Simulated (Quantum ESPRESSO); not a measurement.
The electronic dielectric constant of NaCl, sorted by core time

**What was measured.** The electronic dielectric constant of NaCl (Fm-3m) is reported as 2.34 at 80 K (a printed reference work). The runs below try to reproduce it.

Symmetry: Fm-3m, No. 225, cubic system. Conventional cell: a = 5.588 Å, b = 5.588 Å, c = 5.588 Å, α = 90.00°, β = 90.00°, γ = 90.00°. Cl (site symmetry m-3m) has 6 Na at 2.79 Å as nearest neighbours. Around Na (site symmetry m-3m) lie 6 Cl at 2.79 Å.

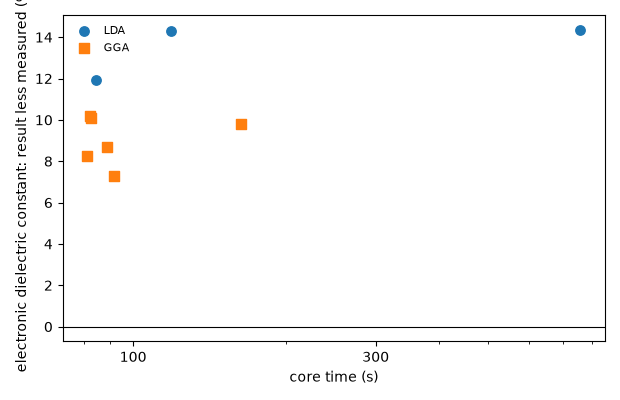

Miss against cost for the timed runs; open symbols mark coarse meshes.

| rung | level | program and potentials | cutoff (eV) | k mesh | task | core time | chip | electronic dielectric constant | miss | notes |
| --- | --- | --- | --- | --- | --- | --- | --- | --- | --- | --- |
| GGA | PBE | Quantum ESPRESSO, GBRV 1.5 PBE | 612 | 6 × 6 × 6, shifted | dielectric tensor | 81 s | Intel Xeon Platinum 8259CL Skylake/Cascade Lake | 2.53 | +8.1 % | - |
| GGA | PBEsol | Quantum ESPRESSO, GBRV 1.5 PBEsol | 612 | 6 × 6 × 6, shifted | dielectric tensor | 82 s | Intel Xeon Platinum 8259CL Skylake/Cascade Lake | 2.58 | +10.3 % | - |
| GGA | WC | Quantum ESPRESSO, GBRV 1.5 PBE | 612 | 6 × 6 × 6, shifted | dielectric tensor | 83 s | Intel Xeon Platinum 8259CL Skylake/Cascade Lake | 2.58 | +10.3 % | potentials made for PBE |
| LDA | LDA | Quantum ESPRESSO, GBRV 1.5 LDA | 612 | 6 × 6 × 6, shifted | dielectric tensor | 84 s | Intel Xeon Platinum 8259CL Skylake/Cascade Lake | 2.62 | +12.0 % | - |
| GGA | AM05 | Quantum ESPRESSO, GBRV 1.5 PBE | 612 | 6 × 6 × 6, shifted | dielectric tensor | 89 s | Intel Xeon Platinum 8259CL Skylake/Cascade Lake | 2.54 | +8.5 % | potentials made for PBE |
| GGA | BLYP | Quantum ESPRESSO, GBRV 1.5 PBE | 612 | 6 × 6 × 6, shifted | dielectric tensor | 91 s | Intel Xeon Platinum 8259CL Skylake/Cascade Lake | 2.51 | +7.3 % | potentials made for PBE |
| LDA | LDA | Quantum ESPRESSO, GBRV 1.5 LDA | 612 | 4 × 4 × 4, shifted | phonons | 2 min | Arm Neoverse V1 | 2.67 | +14.1 % | cell relaxed first (20.47 Å³/atom) |
| GGA | PBEsol | Quantum ESPRESSO, GBRV 1.5 PBEsol | 612 | 4 × 4 × 4, shifted | phonons | 2.7 min | Arm Neoverse V1 | 2.57 | +9.8 % | cell relaxed first (22.05 Å³/atom) |
| LDA | LDA | Quantum ESPRESSO, PseudoDojo 0.4.1 SR LDA standard | 1197 | 4 × 4 × 4, shifted | phonon dispersion | 13 min | Arm Neoverse V1 | 2.68 | +14.5 % | cell relaxed first (20.41 Å³/atom) |

Times are single runs on shared hosts and different chips, so they are rough; meshes, cutoffs and the tasks' sizes weigh on the time. All rows: no spin polarisation. Meshes differ between rows, which moves values too. All levels ran on this one cell, unrelaxed unless noted. Meshes are those of the run's cell of 2 atoms unless a note names another. Misses use the values as printed. Runs on faulty files, with rough fits or with known faults for this quantity aren't shown. No row holds spin-orbit coupling.

By rung: LDA 2.62; LDA in relaxed cells 2.67 to 2.68; GGA 2.51 to 2.58; GGA in relaxed cells 2.57. Measured: 2.34 at 80 K (a printed reference work). Closest is BLYP (+7.3 %), and PBE misses by +8.1 % on plain settings. The runs are for a static lattice, while measurements hold temperature and zero-point motion.

Quantum ESPRESSO was version 7.5.
